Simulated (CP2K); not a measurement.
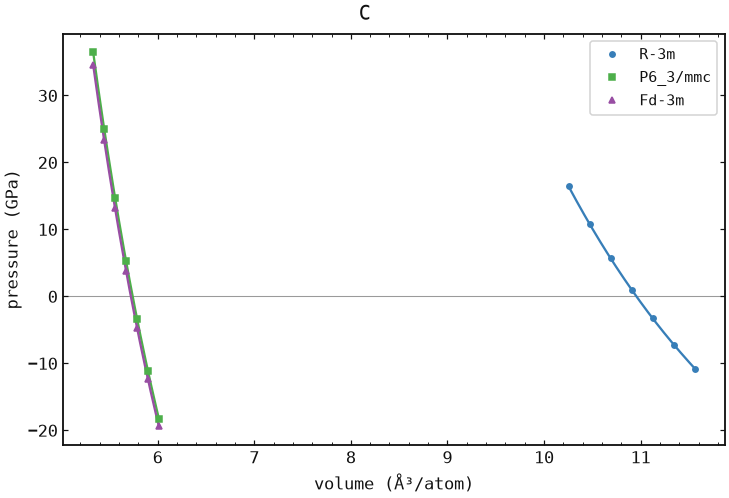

Computed with CP2K 2026.2: DFT in Gaussian orbitals with a plane-wave density, no spin polarisation; energies at scaled volumes of the given cell, shape and fractions fixed, counted from the fit's minimum, third-order Birch-Murnaghan fit. Level: PBE.

- occupations: Fermi–Dirac
- smearing width: 0.05 eV
- potentials: GTH PBE with UZH TZVP basis
- density cutoff: 6123 eV

Pressure against volume, with one curve for each structure, for C.

Settings that differ: R-3m: k mesh 12×12×12; P6_3/mmc: k mesh 12×12×7; Fd-3m: k mesh 13×13×13.

The fitted equilibrium volumes, smallest first, are Fd-3m 5.721, P6_3/mmc 5.740, R-3m 10.956 Å³/atom. The fitted bulk moduli, smallest first, are R-3m 220.7, Fd-3m 429.9, P6_3/mmc 430.6 GPa. For R-3m, the pressure falls from 16.44 GPa at volume 10.25 Å³/atom to −10.80 GPa at 11.56 Å³/atom, and changes sign near 10.96 Å³/atom. For P6_3/mmc, the pressure falls from 36.42 GPa at volume 5.3318 Å³/atom to −18.29 GPa at 6.0124 Å³/atom, and changes sign near 5.74 Å³/atom. For Fd-3m, the pressure falls from 34.57 GPa at volume 5.3315 Å³/atom to −19.43 GPa at 6.0122 Å³/atom, and changes sign near 5.72 Å³/atom.

Note: the atomic fractions, and in a volume scan the shape, are frozen while scaling, which makes layered, chain and framework solids too stiff.

Timing: 3 timed runs behind this (PBE equation of state; inputs of 2 to 4 atoms) needed 7.9 to 27 min of wall time each, on one thread of Arm Neoverse V1. The hosts were shared, so the times are rough.
